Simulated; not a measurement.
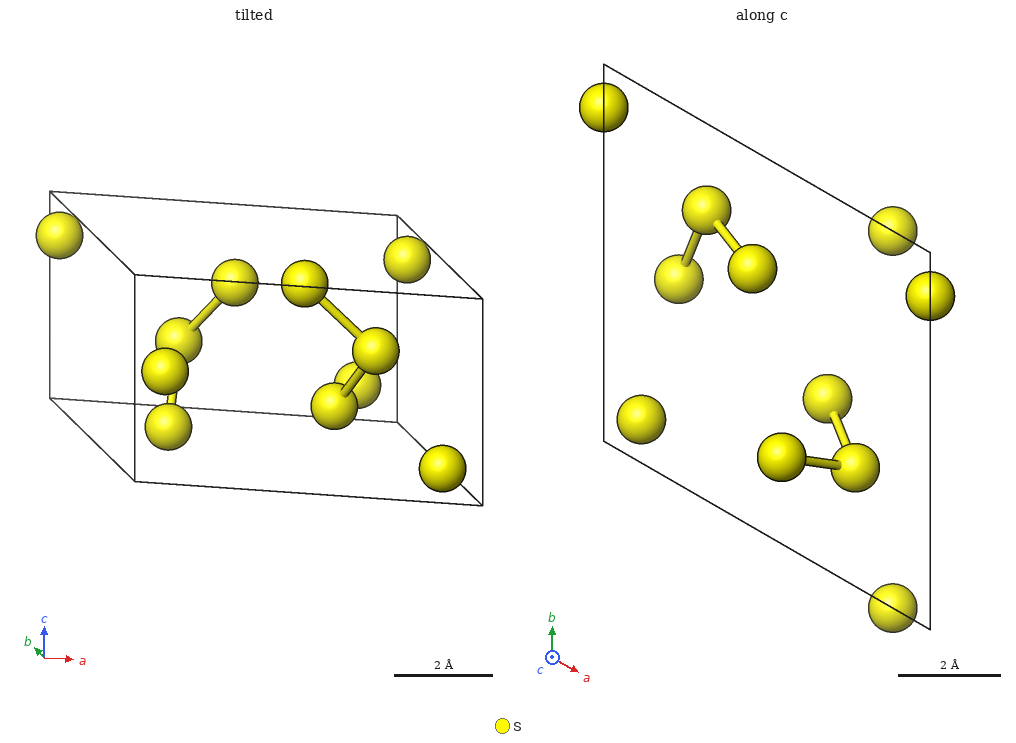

View slightly off an axis and along the c axis, drawn as a ball-and-stick model. The conventional unit cell is drawn as a box.

S, space group P3_221 (No. 154), a = 7.455 Å, b = 7.455 Å, c = 4.379 Å, α = 90.00°, β = 90.00°, γ = 120.00°. The cell started as a structure listed in the Materials Project. Earlier steps of the study may have refined or changed the cell and positions. The program was used for an electronic-structure calculation on it.

This one geometry was computed with an electronic-structure code (DFT, plane waves, PAW) at three levels of theory: r2SCAN, PBE+D3(BJ) and PBEsol.

How does the band gap change with the level of theory?

Answer. PBEsol: a gap of 1.75 eV, indirect; PBE+D3(BJ): a gap of 1.83 eV, indirect; r2SCAN: a gap of 2.09 eV, indirect.

Collect the results in a table.

Answer.
| level | cutoff (eV) | k-mesh of the run's cell | gap (eV) | pressure (GPa) |
| --- | --- | --- | --- | --- |
| r2SCAN | 500 | 6×6×6 | 2.09 | 0.3 |
| PBE+D3(BJ) | 420 | 6×6×6 | 1.83 | 0.0 |
| PBEsol | 420 | 6×6×6 | 1.75 | -0.4 |

Gaps are taken on the k-mesh, the band path or extra points of each run.

Wall time of the runs with 9 atoms in the input: PBE+D3(BJ) single point, 2.3 min; PBEsol single point, 2.4 min; r2SCAN single point, 3.6 min. They ran on 2 threads of Arm Neoverse V1. The times give a sense of scale, and aren't a controlled comparison. The hosts were shared, and the program was a development build.
